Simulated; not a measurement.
A periodic structure is given below.

```yaml
crystal:
  lattice:
    - [2.79138, 0.00000, 0.00000]
    - [0.00000, 2.79138, 0.00000]
    - [0.00000, 0.00000, 3.63180]
  atoms:
    - { symbol: Ir, position: [0.00000, 0.00000, 0.00000] }
    - { symbol: Ir, position: [0.50000, 0.50000, 0.50000] }
```

Q: Interpret the file: composition, symmetry and coordination.

A: The element is iridium. Its lattice is body-centred tetragonal, its space group I4/mmm (No. 139). The cell holds two atoms. About every Ir there are twelve Ir in a cuboctahedral arrangement at 2.68 to 2.79 Å. The bonds build a three-dimensional framework.

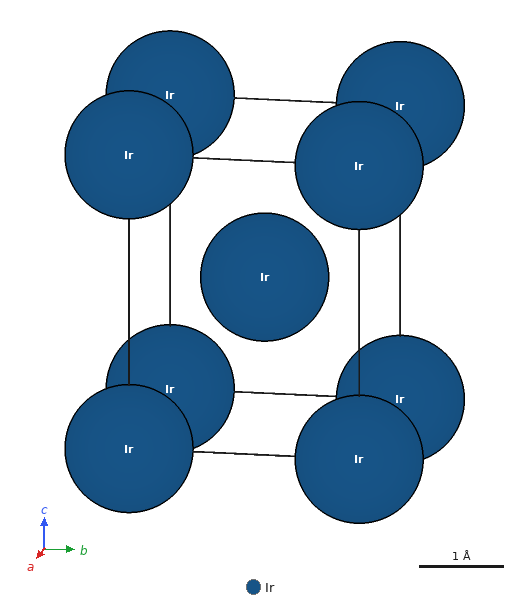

An orthographic spheres-only view of the structure, slightly off an axis. The wireframe shows the conventional unit cell.

The cell started as a structure as deposited in the Crystallography Open Database. The cell was then strained or its atoms displaced on purpose. The program was used for an electronic-structure calculation on it.

Timing: a run of the r2SCAN single point behind this needed 18 s on one thread of AMD EPYC 7R43 (Zen 3), with a peak memory of 0.6 GiB. The host was shared with other jobs. The program was a development build.
